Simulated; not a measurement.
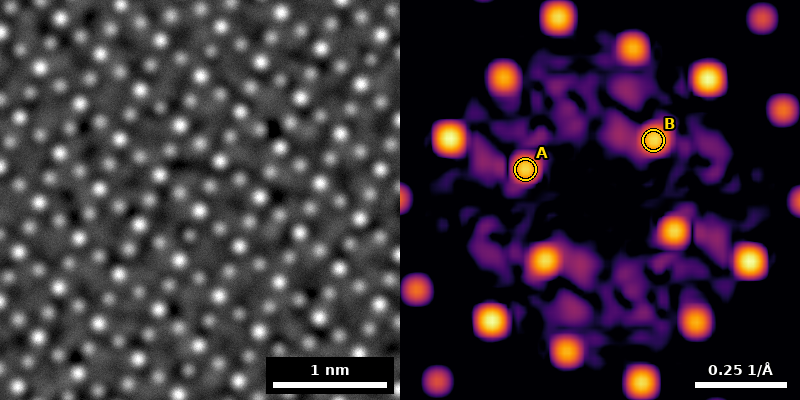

Dark-field STEM-like image of NaAg2 (Fd-3m, No. 227) along [110]. The image is simulated as a sum over atoms of Z^1.7, blurred by a 0.95 Å probe (no channelling). The display is stretched by a gamma of 0.65; percentages refer to the linear signal. Shot noise and the speckle of an amorphous layer were added. Structure: the geometry relaxed (final pressure about 5 GPa) with DFT, PAW plane waves, pbe.

The right panel is the modulus of the image's Fourier transform on a logarithmic scale.

a = 7.797 Å, b = 7.797 Å, c = 7.797 Å, α = 90.00°, β = 90.00°, γ = 90.00°

Index the marked spots and give their plane spacings (the zone axis points at the viewer; indices equivalent by symmetry, or all signs reversed, are as good).

Answer. A: (1 -1 1), d = 4.50 Å; B: (-1 1 1), d = 4.50 Å. A and B enclose 109°, and every spot obeys the zone law hu + kv + lw = 0 for [110].

The run behind this (6 atoms in its input) took 18 s (wall time) on 2 threads (processor not recorded). Launch command: `dft run input.yaml --threads 2 --pin off --max-ram 2560MiB --backend cpu --events-out ev --progress --plain --runs-dir out`. The program was a development build.
